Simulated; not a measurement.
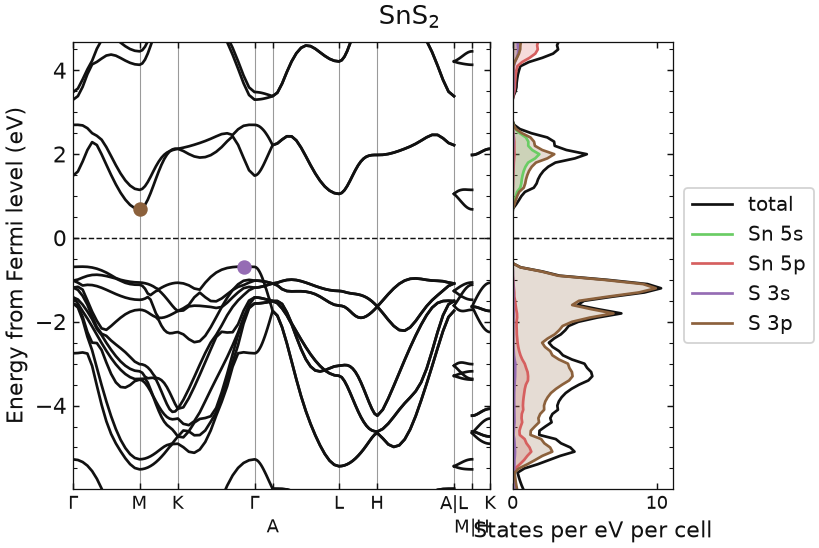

Band structure and density of states of SnS₂, space group P6_3mc (No. 186), 6 atoms in the cell. Method: DFT r2SCAN, scalar-relativistic, plane waves, PAW, no spin polarisation, 12×12×4 k mesh, 500 eV cutoff, Gaussian smearing of 0.02 eV. Energies are counted from the Fermi level. The partial curves are projected on Löwdin-orthogonalised atomic shells.

The material is gapped. The gap along this path is 1.37 eV and indirect, from the valence-band top between K and Γ to the conduction-band bottom at M; the smallest direct gap is 1.75 eV, at M. The top valence band spans 1.0 eV and the lowest conduction band 1.8 eV. The direct gaps are 3.20 eV at K, 2.18 eV at Γ and 3.30 eV at A. By projected weight, the top eV of the valence band is S 3p almost alone; the bottom eV of the conduction band is S 3p (55 %) and Sn 5s (40 %).

Time and hardware: the r2SCAN single point behind this (6 atoms in its input) took 7.6 min (wall time) on one thread of Intel Xeon at 2.5 GHz (Skylake/Cascade Lake), with a peak memory of 1 GiB. The host was shared, so the time is rough. The program was a development build.
